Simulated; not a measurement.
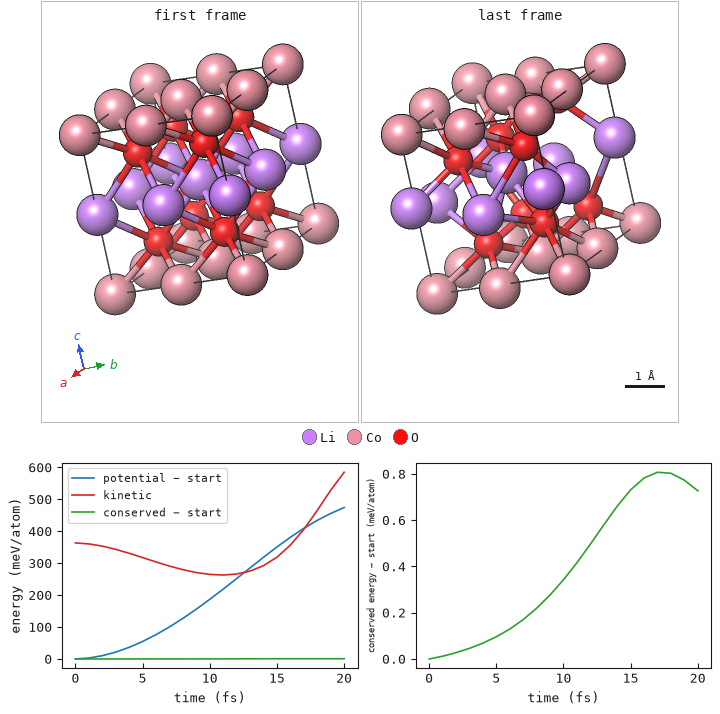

A Born-Oppenheimer molecular dynamics run of a 16-atom cell of LiCoO2 (set up in R-3m), of which 20 fs are on record. A ball-and-stick model of the reduced simulation cell, seen slightly off an axis. Bonds to atoms that aren't drawn are left out. Lengths and directions refer to the drawn axes.

The calculation used DFT PBE, scalar-relativistic, plane waves, PAW. Set-up: plane-wave cutoff 420 eV; k-point mesh 2 × 2 × 2; Fermi-Dirac smearing 0.05 eV; spin collinear; Nosé-Hoover thermostat (NVT); set temperature 3000 K; time step 1 fs; thermostat time 5.0 fs.

Input
```yaml
crystal:
  lattice:
    - [-2.846685, -1.643534, 4.735688]
    - [2.846685, -1.643534, 4.735688]
    - [0.0, 3.287069, 4.735688]
  atoms:
    - { symbol: Li, position: [0.5, 0.5, 0.5] }
    - { symbol: Co, position: [0.0, 0.0, 0.0], spin: 1.8 }
    - { symbol: O, position: [0.2592, 0.2592, 0.2592] }
    - { symbol: O, position: [0.7408, 0.7408, 0.7408] }
    - { symbol: Li, position: [0.0, 0.0, 0.5] }
    - { symbol: Co, position: [0.5, 0.5, 0.0], spin: 1.8 }
    - { symbol: O, position: [0.7592, 0.7592, 0.2592] }
    - { symbol: O, position: [0.2408, 0.2408, 0.7408] }
    - { symbol: Li, position: [0.0, 0.5, 0.0] }
    - { symbol: Co, position: [0.5, 0.0, 0.5], spin: 1.8 }
    - { symbol: O, position: [0.7592, 0.2592, 0.7592] }
    - { symbol: O, position: [0.2408, 0.7408, 0.2408] }
    - { symbol: Li, position: [0.5, 0.0, 0.0] }
    - { symbol: Co, position: [0.0, 0.5, 0.5], spin: 1.8 }
    - { symbol: O, position: [0.2592, 0.7592, 0.7592] }
    - { symbol: O, position: [0.7408, 0.2408, 0.2408] }
magnetization:
  spin_polarized: true
basis:
  ecutwfc: 420.0
kpoints:
  mp_grid: { grid: [2, 2, 2] }
hamiltonian:
  xc: pbe
scf:
  occupations: { method: fermi_dirac, width: 0.05 }
  lower_state_search: "off"
md:
  timestep: 1
  n_steps: 40
  ensemble: nvt_nose_hoover
  temperature: 3000.0
  initial_velocities: maxwell_boltzmann
  seed: 617691
  nose_hoover: { tau: 5.0, chain_length: 1 }
```

Run as
```bash
dft run input.yaml --threads 1 --pin off --max-ram 3072MiB --backend cpu --events-out ev --progress --plain --runs-dir out
```

### Is this trajectory numerically sound?

The conserved quantity stays between 0 and 0.81 meV per atom of its start. A straight-line fit has a slope that amounts to +0.97 meV per atom over 20 fs (0.3 % of the mean kinetic energy), and the ripple about it is under 0.1 % of the kinetic energy's fluctuation. With a drift under 2 % and a ripple under 7 %, the integration is accurate. The thermostat's time constant is so short that it disturbs the motion. The run was cut off by its time limit after 20 steps. The mean temperature in the second half is 3018 K (standard deviation 906 K). The potential energy still changes at the end, so equilibrium isn't shown. The potential energy in the second half lies on average 343 meV per atom above the first frame.

Cost: 18 min on 1 thread of Arm Neoverse V1 (shared host), peak memory 0.54 GiB.
